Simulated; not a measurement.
## Single-point calculation of NbN (part 1 of 2)

The run: single-point calculation of NbN (Fm-3m, 4 atoms in the cell). Method and program: DFT PBEsol+U, scalar-relativistic, plane waves, PAW, Ueff = 8 eV on Nb atom 1 d; Ueff = 8 eV on Nb atom 3 d, spin-polarised.

The structure derives from an entry of the Crystallography Open Database. It belongs to a series of runs on one base structure; here: antiferromagnetic start, free. Figures and captions count atoms from 1; the log counts them from 0 in places.

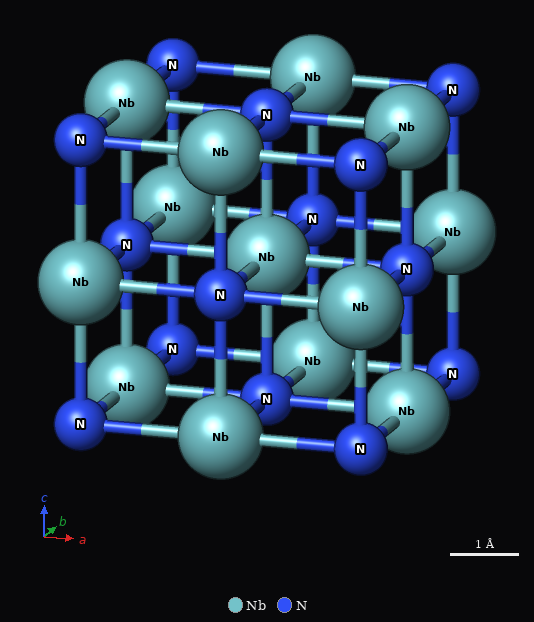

The structure as given in the input (ball-and-stick view of the cell 2 times as large as that of the calculation, set on its symmetry axes, seen slightly off an axis). Near neighbours in the crystal (not all of them lie inside the picture): Nb has 6 N at 2.19 Å; N has 6 Nb at 2.19 Å.

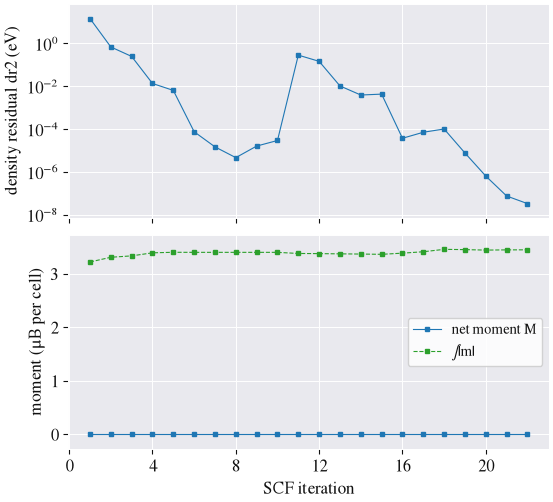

Convergence of the self-consistent field: density residual dr2 and magnetic moment against the SCF iteration. The residual falls unevenly and jumps up by a factor of two or more 2 times on the way down. The net moment stays at 0.0 μB per cell.

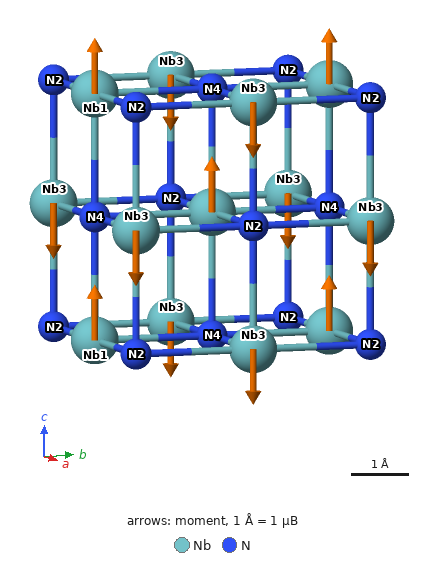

Magnetic moments of the sites as orange arrows (ball-and-stick view of the cell 2 times as large as that of the calculation, set on its symmetry axes, seen slightly off an axis; atoms are numbered from 1 in the order of the input); small moments hardly show. The run is collinear, so the axis drawn is arbitrary. Site moments: Nb1 (0.99 μB); Nb3 (−0.99 μB); N2 (0.08 μB); N4 (−0.08 μB). They are counted near the atoms and needn't add up to the moment of the cell.

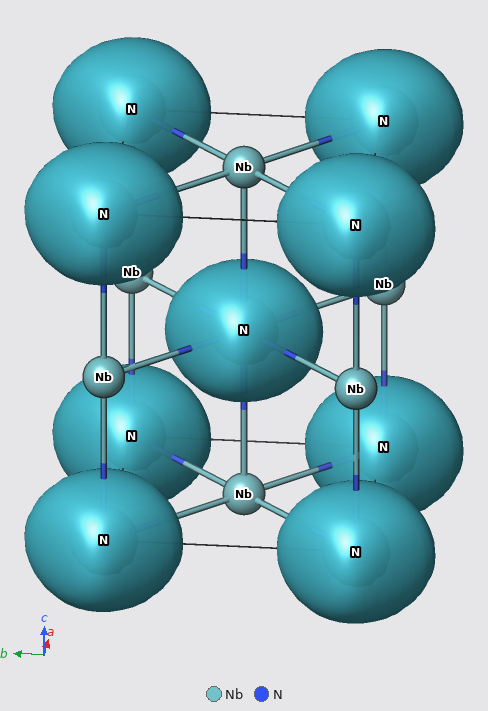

Isosurface of the electron localisation function at 0.65 (cyan), seen at an oblique angle. Core shells and regions of very low density are left out. Sticks mark near contacts. The outline is the cell set on symmetry axes of the magnetic structure. Values along some short contacts: Nb–N (2.19 Å): the ELF is about 0.15 at the midpoint; no shared pair; the contact is polar. In a PAW calculation such maps are meaningful between the atoms, not at the nuclei.

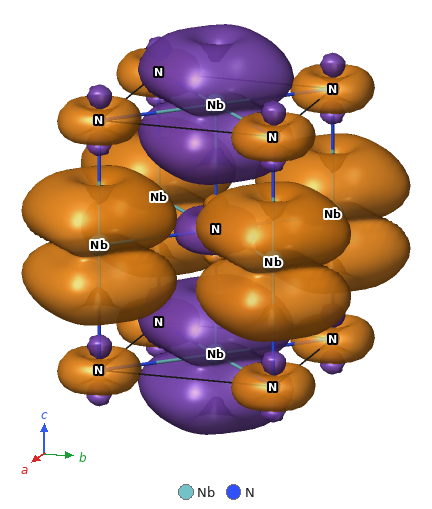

Isosurfaces of the magnetisation density (up minus down) at +0.04 (orange) and −0.04 e/Å³ (purple), seen slightly off an axis. Sticks mark near contacts. The outline is the cell set on symmetry axes of the magnetic structure. The cell of the calculation (4 atoms) carries 0.0 μB net.

The input and output of the run follow.

The input
```yaml
crystal:
  lattice:
    - [0.0, 2.19450073, 2.19450073]
    - [4.38900146, 2.19450073, 2.19450073]
    - [4.38900146, 4.38900146, 0.0]
  atoms:
    - { symbol: Nb, position: [0.5, 0.5, 0.0], spin: 2.0 }
    - { symbol: "N", position: [0.0, 0.0, 0.0] }
    - { symbol: Nb, position: [0.5, 0.5, 0.5], spin: -2.0 }
    - { symbol: "N", position: [0.0, 0.0, 0.5] }
basis:
  ecutwfc: 420
  ecutrho_ratio: 4
kpoints:
  mp_grid: { grid: [7, 7, 7] }
hamiltonian:
  xc: pbesol
  hubbard:
    sites:
      - { site: 0, l: d, u_eff: 8.0, starting_ns: [{ spin: up, occupation_matrix: s0up }, { spin: down, occupation_matrix: s0down }] }
      - { site: 2, l: d, u_eff: 8.0, starting_ns: [{ spin: up, occupation_matrix: s2up }, { spin: down, occupation_matrix: s2down }] }
    occupation_matrices:
      s0up:
        matrix:
          - [0.02, 0.0, 0.0, 0.0, 0.0]
          - [0.0, 0.97, 0.0, 0.0, 0.0]
          - [0.0, 0.0, 0.02, 0.0, 0.0]
          - [0.0, 0.0, 0.0, 0.02, 0.0]
          - [0.0, 0.0, 0.0, 0.0, 0.97]
      s0down:
        matrix:
          - [0.02, 0.0, 0.0, 0.0, 0.0]
          - [0.0, 0.02, 0.0, 0.0, 0.0]
          - [0.0, 0.0, 0.02, 0.0, 0.0]
          - [0.0, 0.0, 0.0, 0.02, 0.0]
          - [0.0, 0.0, 0.0, 0.0, 0.02]
      s2up:
        matrix:
          - [0.02, 0.0, 0.0, 0.0, 0.0]
          - [0.0, 0.02, 0.0, 0.0, 0.0]
          - [0.0, 0.0, 0.02, 0.0, 0.0]
          - [0.0, 0.0, 0.0, 0.02, 0.0]
          - [0.0, 0.0, 0.0, 0.0, 0.02]
      s2down:
        matrix:
          - [0.02, 0.0, 0.0, 0.0, 0.0]
          - [0.0, 0.97, 0.0, 0.0, 0.0]
          - [0.0, 0.0, 0.02, 0.0, 0.0]
          - [0.0, 0.0, 0.0, 0.02, 0.0]
          - [0.0, 0.0, 0.0, 0.0, 0.97]
    ns_hold: { iters: 8 }
scf:
  occupations: { method: gaussian, width: 0.05 }
  lower_state_search: "off"
  max_iter: 150
output:
  forces: true
  stress: true
  eigenvalues: true
  populations: true
  hubbard: { sites: [{ site: 0, l: d }, { site: 2, l: d }] }
  write_density: true
  write_potential: true
  elf: true
  volumetric_format: npy
magnetization:
  spin_polarized: true
```

Command:
```bash
dft run input.yaml --threads 2 --pin off --max-ram 3072MiB --backend cpu --events-out ev --progress --plain --runs-dir out
```

Log
```
basis.fft_grid_basis auto: the FFT boxes are laid along the combinations [[1, 0, 0], [-1, 1, 0], [0, -1, 1]] of the cell's own vectors, 3.103, 4.389 and 3.103 Å long. The dense box has 24×30×24 points. Along the cell's own vectors, as sized, it would have 24×36×45, 2.25 times as many. basis.fft_grid_basis: typed keeps the cell's own vectors: state it where this run's energies or levels are differenced outside the engine with another run's, or held beside a run that keeps those vectors. Those combinations have planes normal to reciprocal vector 3, as the cell's own vectors have. Each planar average written beside output.write_density, output.write_potential has a row for each plane of the box: 24. The volumetric files lie along those combinations, not along the cell's own vectors: a cube or XSF file states them, and fields.json those of NumPy files.
Nb: projections on atomic orbitals take those of the free atom [Ar 3d10] 4s2 4p6 4d4 5s1, of charge +0.00 (hamiltonian.pseudopotentials.projection_atoms); the dataset's partial waves leave at most 4.9e-6 of an orbital's norm unspanned inside its sphere
N: projections on atomic orbitals take those of the free atom [He] 2s2 2p3, of charge +0.00 (hamiltonian.pseudopotentials.projection_atoms); the dataset's partial waves leave at most 9.3e-9 of an orbital's norm unspanned inside its sphere
Engine: dft, aarch64-unknown-linux-gnu
Pseudopotentials: kind: paw
Pseudopotential: Nb, paw, valence charge 13, recommended cutoff 420 eV (normal), Nb.paw
Pseudopotential: N, paw, valence charge 5, recommended cutoff 420 eV (normal), N.paw
Functional definition: PBEsol
  exchange = pbesol_x
  correlation = pbesol_c
Crystal: 4 atoms, lattice volume = 42.273 Å³
Basis set: ecut = 420 eV, 823 PW (Γ), FFT grids on a1, −a1+a2, −a2+a3, exchange–correlation on 48×60×48 points (8 copies of the dense FFT grid, shifted against one another)
Bands: 24, of which v1, the nominal top of the filled ones, is band 18 counted from 1 (17 counted from 0)
Symmetry: 16 space group operations
Space group: P4/mmm (ITA 123), of the structure as read, at distance tolerance 3.5e-5 Å
Magnetic group: BNS 123.350 (UNI 1010), of the structure as read, at distance tolerance 3.5e-5 Å
k-points: 40 of 343
Non-local potential: Nb, projectors of the file, l = 0: 3, l = 1: 2, l = 2: 2, l = 3: 1
Non-local potential: N, projectors of the file, l = 0: 2, l = 1: 2, l = 2: 1
PAW form: soft (Blöchl's): semilocal exchange-correlation on the pseudo side does not see the compensation charge
PAW frozen core: Nb, regenerated for the run's functional, and the local potential with it (the file was generated under x = pbe(κ = 0.804, μ = 0.2195149727645171), c = pbe(β = 0.06672455060314922))
PAW frozen core: N, regenerated for the run's functional, and the local potential with it (the file was generated under x = pbe(κ = 0.804, μ = 0.2195149727645171), c = pbe(β = 0.06672455060314922))
PAW one-centre angular grid: Nb, 590 points (default); XC on 64 Gauss nodes
PAW one-centre angular grid: N, 110 points (default); XC on 64 Gauss nodes
Initial density: superposition of atomic densities (chi_scale 0.1, normalization cell, long waves kept (reshape's long-wave potential 0.00 eV rms))
Starting moments: Σ|m| = 4 μB on 2 of 4 sites
Starting magnetic order: antiferromagnet; a translation exchanges its spin sublattices: spin-degenerate at every k-point
Initial wavefunctions: pseudopotential atomic-orbital guess
Functional: x = pbesol(κ = 0.804, μ = 0.12345679012345678), c = pbesol(β = 0.046)
```

Cost: the run behind this (4 atoms in its input) needed 9.4 s (wall time) on 2 threads of Arm Neoverse N1, with a peak memory of 0.41 GiB. The host was shared, so the time is rough. The program was a development build.
